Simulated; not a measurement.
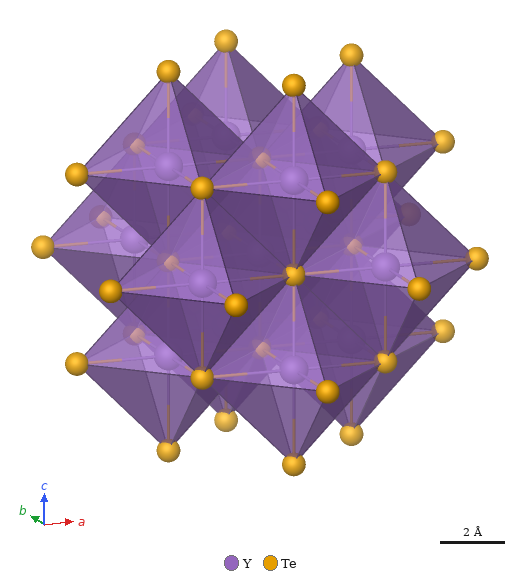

The starting point is a crystal of YTe (set up in Fm-3m). Style: polyhedral. Shown: the conventional cell (4 times the calculation's cell), slightly off an axis. Lengths and directions refer to the drawn axes.

The calculation used DFT PBE, scalar-relativistic, plane waves, PAW. (plane-wave cutoff 420 eV; k-point mesh 12 × 12 × 12; occupations gaussian; smearing width 0.1 eV; no spin polarisation)

The variant: All lengths are scaled by −4.2 % (volume −12.0 %), the atoms keeping their fractional coordinates. No relaxation follows.

The input:
```yaml
crystal:
  lattice:
    - [0.0, 2.9552699906, 2.9552699906]
    - [2.9552699906, 0.0, 2.9552699906]
    - [2.9552699906, 2.9552699906, 0.0]
  atoms:
    - { symbol: "Y", position: [0.5, 0.5, 0.5] }
    - { symbol: Te, position: [0.0, 0.0, 0.0] }
basis:
  ecutwfc: 420
kpoints:
  mp_grid: { grid: [12, 12, 12] }
hamiltonian:
  xc: pbe
scf:
  occupations: { method: gaussian, width: 0.1 }
output:
  forces: true
  stress: true
  eigenvalues: true
```

Command:
```bash
dft run input.yaml --threads 1 --pin off --max-ram 2560MiB --backend cpu --events-out ev --progress --plain --runs-dir out
```

### Predict the response.

Among the bonded contacts that change: Te–Y 3.084 → 2.955 Å. The space group stays Fm-3m (No. 225). It costs 103 meV per atom. The pressure goes from 0.0 to 10.5 GPa. All forces vanish by symmetry. Both are metals.

The changed structure in the same view:

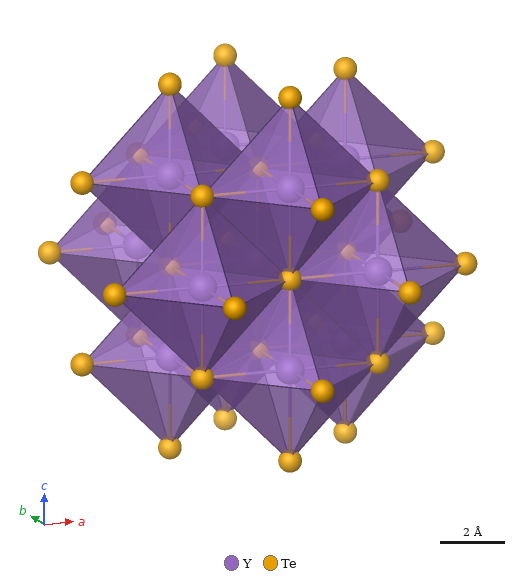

Of two timed runs behind this (PBE single point; inputs of 2 atoms), the shorter took 2.5 s of wall time and the longer 16 s, on one thread of Arm Neoverse V2. The hosts were shared with other jobs. The program was a development build.
